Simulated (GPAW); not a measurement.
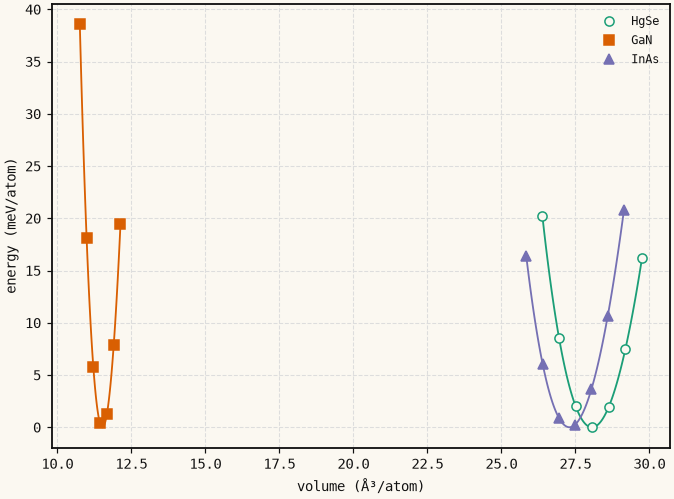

The figure shows the energy against volume, with one curve for each compound, for GaN, HgSe and InAs (all in space group F-43m (No. 216)).

Computed with GPAW 26.7.0: PAW DFT in plane waves, on a grid or in atomic orbitals, no spin polarisation; energies at scaled volumes of the given cell, shape and fractions fixed, counted from the fit's minimum, third-order Birch-Murnaghan fit. Level: LDA.

- occupations: Fermi–Dirac
- smearing width: 0.05 eV
- potentials: PAW data sets made by gpaw setup for the functional

Settings that differ: HgSe: wave cutoff 600 eV, k mesh 6×6×6; GaN: wave cutoff 800 eV, k mesh 10×10×10; InAs: wave cutoff 600 eV, k mesh 6×6×6.

Tabulate the plotted points.

HgSe:
| volume (Å³/atom) | energy (meV/atom) |
| --- | --- |
| 26.38 | 20.23 |
| 26.94 | 8.58 |
| 27.51 | 2.03 |
| 28.07 | −0.01 |
| 28.63 | 1.99 |
| 29.19 | 7.53 |
| 29.75 | 16.23 |

GaN:
| volume (Å³/atom) | energy (meV/atom) |
| --- | --- |
| 10.76 | 38.58 |
| 10.99 | 18.16 |
| 11.21 | 5.76 |
| 11.44 | 0.38 |
| 11.67 | 1.26 |
| 11.90 | 7.83 |
| 12.13 | 19.41 |

InAs:
| volume (Å³/atom) | energy (meV/atom) |
| --- | --- |
| 25.84 | 16.36 |
| 26.39 | 6.10 |
| 26.94 | 0.91 |
| 27.49 | 0.25 |
| 28.04 | 3.63 |
| 28.59 | 10.62 |
| 29.14 | 20.80 |

Keep in mind: spin-orbit coupling left out, heavy elements (HgSe).

Timing: 3 timed runs behind this (LDA equation of state; inputs of 2 atoms) took 65 s to 2.5 min of wall time each, on one thread of Arm Neoverse N1 or Arm Neoverse V1. The hosts were shared with other jobs.
